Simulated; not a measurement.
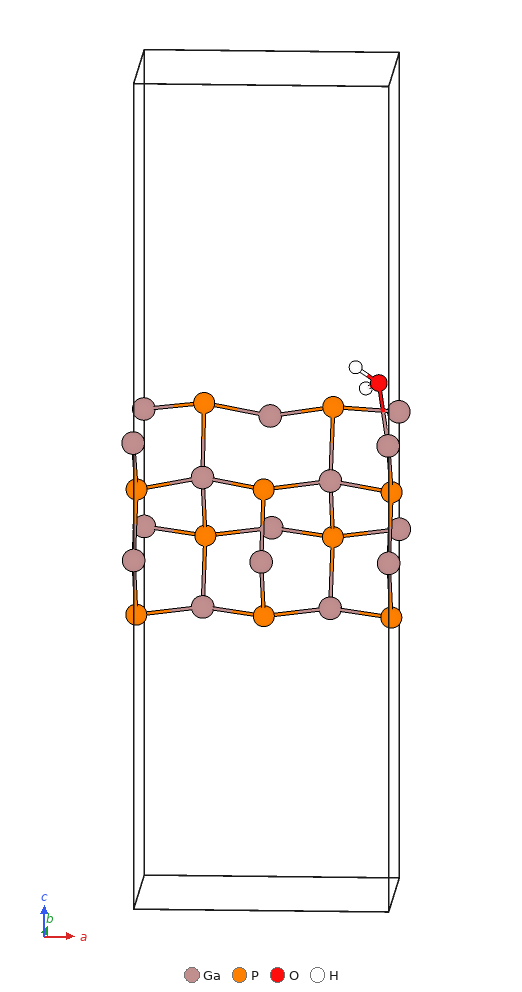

Structure drawing (ball-and-stick), viewed from the side at a slight tilt. The simulation cell is outlined; an atom on or near a face, edge or corner is repeated at each equivalent position.

Ga8P8H2O, a = 7.70 Å, b = 5.45 Å, c = 25.34 Å, α = 90.00°, β = 90.00°, γ = 90.00°.

The numbers come from DFT PBE+D3(BJ), scalar-relativistic, plane waves, PAW, using an energy cutoff of 420 eV, k-mesh 2×3×1, Gaussian smearing of 0.05 eV, no spin polarisation.

Question: Classify it as metallic or gapped, with the value.

Answer: A semiconductor at this level, with a gap of 0.89 eV on the k-mesh (the true edges may lie between mesh points, so the gap can be somewhat smaller).

Provenance: a structure as deposited in the Crystallography Open Database, from which, or from its relaxed cell, a slab was cut and an adsorbate added. The atoms were relaxed in a fixed cell with DFT PBE+D3(BJ), scalar-relativistic, plane waves, PAW, but for eight held in place.

Some atoms were held in place while the others relaxed, and force components of up to 1.4 eV/Å remain on the held ones.

The PBE+D3(BJ) relaxation behind this (19 atoms in its input) needed 4.6 min (wall time) on 4 threads of Arm Neoverse V2, with a peak memory of 1.9 GiB. Command: `dft run input.yaml --threads 4 --pin off --max-ram 10240MiB --backend cpu --events-out ev --progress --plain --runs-dir out`. The host was shared, and the program was a development build.
